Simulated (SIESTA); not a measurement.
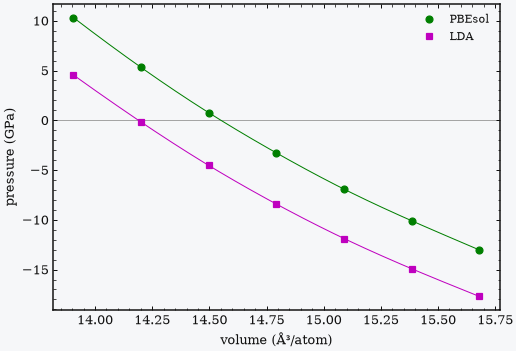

The plot gives the computed pressure against volume, with one curve for each functional, for HfN (space group F-43m).

How it was computed, with SIESTA 5.4.2: DFT in numerical atomic orbitals with pseudopotentials, no spin polarisation; energies at scaled volumes of the given cell, shape and fractions fixed, counted from the fit's minimum, third-order Birch-Murnaghan fit. All runs: no spin polarisation.

- k mesh: 9×9×9
- occupations: Fermi–Dirac
- smearing width: 0.05 eV
- potentials: PseudoDojo 0.4 standard, converted to PSML, two zetas on semicore shells

> Order the curves by fitted equilibrium volume, smallest first.

LDA 14.186, PBEsol 14.550 Å³/atom.

> Order the curves by fitted bulk modulus, smallest first.

PBEsol 206.1, LDA 221.0 GPa.

Keep in mind: mulliken charges mean little with such far-reaching orbitals; short basis over semicore shells.

The computed values:

PBEsol:
```
volume (Å³/atom)  pressure (GPa)
           13.91           10.32
           14.20            5.31
           14.50            0.76
           14.79           -3.28
           15.09           -6.92
           15.38          -10.10
           15.68          -13.03
```

LDA:
```
volume (Å³/atom)  pressure (GPa)
           13.91            4.55
           14.20           -0.18
           14.50           -4.54
           14.79           -8.42
           15.09          -11.88
           15.38          -14.92
           15.68          -17.70
```

Wall time of the runs with 2 atoms in the input: LDA single point (7 runs), 37 to 39 s each; PBEsol single point (7 runs), 38 to 40 s each; LDA equation of state, 4.4 min; PBEsol equation of state, 4.5 min. They ran on one thread of Intel Xeon 6975P-C (Granite Rapids). Each time covers all that its run computed. The hosts were shared, so the times are rough.
